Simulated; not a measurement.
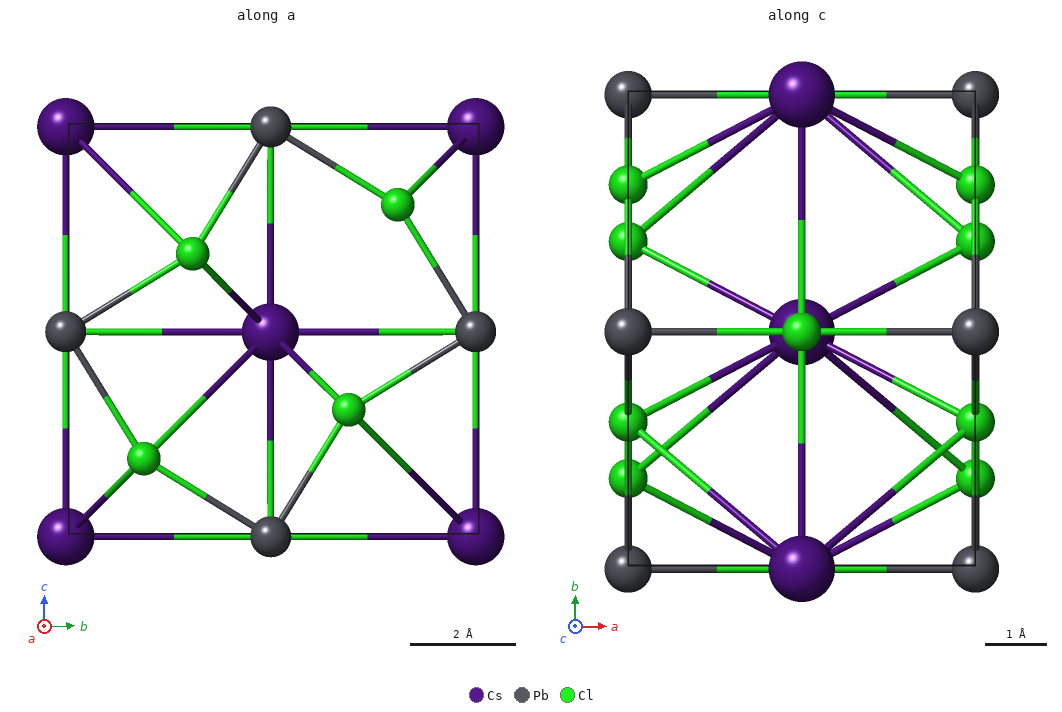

Structure drawing (ball-and-stick), viewed along the a axis and along the c axis. The parallelepiped is the simulation cell.

The calculation's input:
```yaml
crystal:
  lattice:
    - [5.7596634079, 0.0, 0.0]
    - [0.0, 5.5628097187, 5.5628178759]
    - [0.0, -5.5628097187, 5.5628178759]
  atoms:
    - { symbol: Cs, position: [0.5, 0.9929997468, 0.9929997468] }
    - { symbol: Cs, position: [0.5, 0.4920869614, 0.4920869614] }
    - { symbol: Pb, position: [0.0, 0.4928912342, 0.992727481] }
    - { symbol: Pb, position: [0.0, 0.992727481, 0.4928912342] }
    - { symbol: Cl, position: [0.0, 0.6831121407, 0.3024594797] }
    - { symbol: Cl, position: [0.5, 0.992866592, 0.492670768] }
    - { symbol: Cl, position: [0.5, 0.492670768, 0.992866592] }
    - { symbol: Cl, position: [0.0, 0.8027656506, 0.8027656506] }
    - { symbol: Cl, position: [0.0, 0.1834169556, 0.1834169556] }
    - { symbol: Cl, position: [0.0, 0.3024594797, 0.6831121407] }
kpoints:
  mp_grid: { grid: [4, 2, 2] }
  band_path:
    path:
      - [0.0, 0.0, 0.0]
      - [0.0, 0.5, 0.5]
      - [0.5, 0.0, 0.0]
      - [0.5, 0.4999992668, -0.4999992668]
      - [0.0, 0.5, 0.0]
      - [0.5, 0.5, 0.0]
    npoints: 1
hamiltonian:
  xc: hse06
scf:
  occupations: { method: fixed }
  n_extra_bands: 6
output:
  forces: true
  stress: true
  eigenvalues: true
```

Method used: DFT, HSE06, plane waves, PAW. It ran with wavefunction cutoff 420 eV, a 4×2×2 mesh of k-points, no spin polarisation.

### Is the electronic structure metallic or gapped?

An insulator at this level, with a gap of 3.01 eV, direct.

### Under what pressure is the structure?

The computed pressure is 0.4 GPa (compressed: it would expand).

Provenance: a structure listed in the Materials Project. Earlier steps of the study may have refined or changed the cell and positions. It was the input of a calculation with the program.

The HSE06 single point behind this (10 atoms in its input) took 1.7 min on one NVIDIA H100 GPU, with 2 threads of AMD EPYC 7R13 (Zen 3). The host was shared, and the program was a development build.
